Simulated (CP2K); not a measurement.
# TaTi: 6 runs along one coordinate

System: TaTi (2 atoms in the cell).
Method: Kohn-Sham DFT of a periodic cell, PBEsol, GTH-PBE with UZH-TZVP basis, no spin polarisation (CP2K 2026.2).

The 6 runs differ only in the geometry, by an even scaling of the cell at fixed fractional positions. The structure derives from a Materials Project entry.

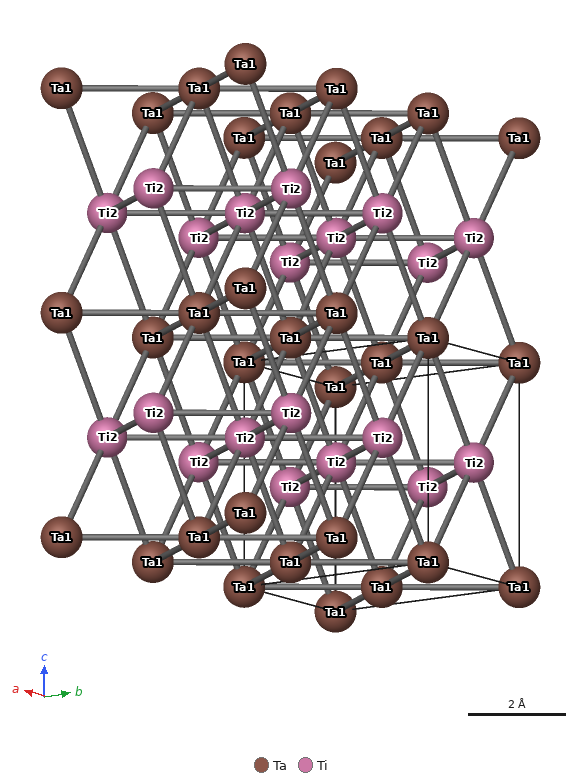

Figure 1. The structure of run 4 (ball-and-stick view of the cell 2 times as large as that of the calculation, set on its symmetry axes, repeated 3 × 1 × 2, seen at an oblique angle; atoms are numbered from 1 in the order of the input). An atom can appear more than once, as a periodic image.

## Input of run 4
```
&GLOBAL
  PROJECT tati_eos
  RUN_TYPE ENERGY_FORCE
  PRINT_LEVEL LOW
&END GLOBAL
&FORCE_EVAL
  METHOD QS
  STRESS_TENSOR ANALYTICAL
  &DFT
    BASIS_SET_FILE_NAME BASIS_MOLOPT_UZH
    POTENTIAL_FILE_NAME POTENTIAL_UZH
    WFN_RESTART_FILE_NAME previous-RESTART.kp
    &MGRID
      CUTOFF 450
      REL_CUTOFF 60
      NGRIDS 5
    &END MGRID
    &QS
      METHOD GPW
      EPS_DEFAULT 1.0E-10
    &END QS
    &KPOINTS
      SCHEME MONKHORST-PACK 10 10 6
      GAMMA_CENTERED T
      SYMMETRY T
      SYMMETRY_BACKEND SPGLIB
    &END KPOINTS
    &SCF
      SCF_GUESS RESTART
      EPS_SCF 1.0E-6
      MAX_SCF 100
      ADDED_MOS 16
      CHOLESKY OFF
      EPS_EIGVAL 1.0E-7
      &DIAGONALIZATION ON
        ALGORITHM STANDARD
      &END DIAGONALIZATION
      &MIXING ON
        METHOD BROYDEN_MIXING
        ALPHA 0.4
        BETA 1.5
        NBUFFER 8
      &END MIXING
      &SMEAR ON
        METHOD FERMI_DIRAC
        ELECTRONIC_TEMPERATURE 580.23
      &END SMEAR
    &END SCF
    &XC
      &XC_FUNCTIONAL
        &GGA_X_PBE_SOL
        &END GGA_X_PBE_SOL
        &GGA_C_PBE_SOL
        &END GGA_C_PBE_SOL
      &END XC_FUNCTIONAL
    &END XC
    &PRINT
      &KPOINTS ON
      &END KPOINTS
      &MULLIKEN ON
      &END MULLIKEN
      &MO ON
        ENERGIES T
        OCCUPATION_NUMBERS T
        &EACH
          QS_SCF 0
        &END EACH
        ADD_LAST NUMERIC
      &END MO
    &END PRINT
  &END DFT
  &SUBSYS
    &CELL
      A 2.8373113192 0.0000000000 0.0000000000
      B -0.9328915037 2.6795613380 0.0000000000
      C 0.0000000000 0.0000000000 4.7151503139
      PERIODIC XYZ
    &END CELL
    &COORD
      Ta  0.0000000000 0.0000000000 0.0000000000
      Ti  0.9522099077 1.3397806690 2.3575751569
    &END COORD
    &KIND Ta
      BASIS_SET TZVP-MOLOPT-PBE-GTH-q13
      POTENTIAL GTH-PBE-q13
    &END KIND
    &KIND Ti
      BASIS_SET TZVP-MOLOPT-PBE-GTH-q12
      POTENTIAL GTH-PBE-q12
    &END KIND
    &PRINT
      &ATOMIC_COORDINATES ON
      &END ATOMIC_COORDINATES
      &CELL ON
      &END CELL
    &END PRINT
  &END SUBSYS
  &PRINT
    &FORCES ON
    &END FORCES
    &STRESS_TENSOR ON
    &END STRESS_TENSOR
  &END PRINT
&END FORCE_EVAL
```

Command:
```bash
OMP_NUM_THREADS=1 cp2k.psmp -i tati_eos.inp -o tati_eos.out
```

Run 2 differs from it as follows:
```diff
-      A 2.8373113192 0.0000000000 0.0000000000
-      B -0.9328915037 2.6795613380 0.0000000000
-      C 0.0000000000 0.0000000000 4.7151503139
+      A 2.7805497998 0.0000000000 0.0000000000
+      B -0.9142286454 2.6259556686 0.0000000000
+      C 0.0000000000 0.0000000000 4.6208218932
-      Ti  0.9522099077 1.3397806690 2.3575751569
+      Ti  0.9331605772 1.3129778343 2.3104109466
```

## Results, with one run withheld

```csv
run,volume per atom (Å³),"free energy per atom, from the lowest run given (meV)",pressure (GPa)
1,16.518,10.49,5.89
2,16.870,?,?
3,17.221,0.00,−0.91
4,17.924,16.97,−6.61
5,18.276,34.25,−9.11
6,18.627,56.77,−11.40
```

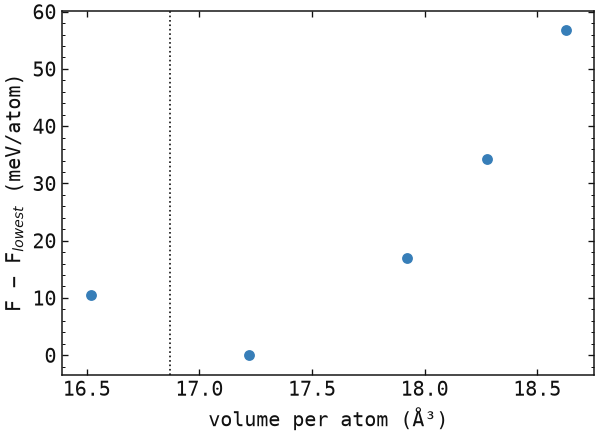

Figure 2. Free energy per atom of the runs given; the dotted line marks run 2.

What should run 2 give?

A cubic polynomial in V^(−2/3) (the Birch–Murnaghan form), fitted to the 5 runs given, misses them by at most 0.03 meV per atom. With x = V^(−2/3) − 0.14732 Å⁻², it reads F = 8.4139 − 5397.1 x + 8.4156e+05 x² − 1.5646e+06 x³ (meV per atom). At run 2 it gives 1.49 meV per atom, and the run itself gives 1.52. The slope of the fit gives a pressure −dF/dV of 2.33 GPa there, and the run prints 2.34 GPa. The fit has its minimum at 17.118 Å³ per atom, where V d²F/dV² gives 156 GPa. Cell shape and fractional positions are held, so this is the stiffness under even scaling; the relaxed bulk modulus wasn't computed.

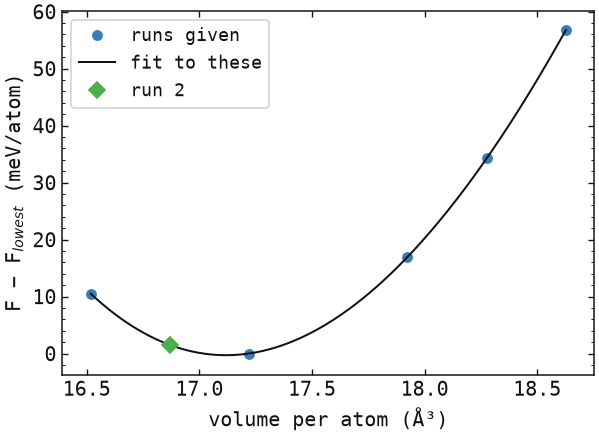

Figure 3. The fit and the withheld run.

## Some lines of the output (run 2)
```
[...]
 CELL| Volume [angstrom^3]:                                            33.739395
 CELL_REF| Volume [angstrom^3]:                                        33.739395
                        Smear method:                                FERMI_DIRAC
  Step     Update method      Time    Convergence         Total energy    Change
  Fermi energy:                                                 0.45764805909640
  Total energy:                                              -116.06804194635508
  Total energy (extrapolated to T->0):                       -116.06742100570428
 MO| E(Fermi):            0.457648 a.u.         12.453237 eV
```

Notes: Spin–orbit coupling is left out, which matters for Ta.

Cost: 6 timed runs behind this (PBEsol single point; inputs of 2 atoms) took 2.5 to 2.8 min of wall time each (median 2.8 min), on one thread of Intel Xeon Platinum 8488C (Sapphire Rapids). The hosts were shared with other jobs, which can slow a run.
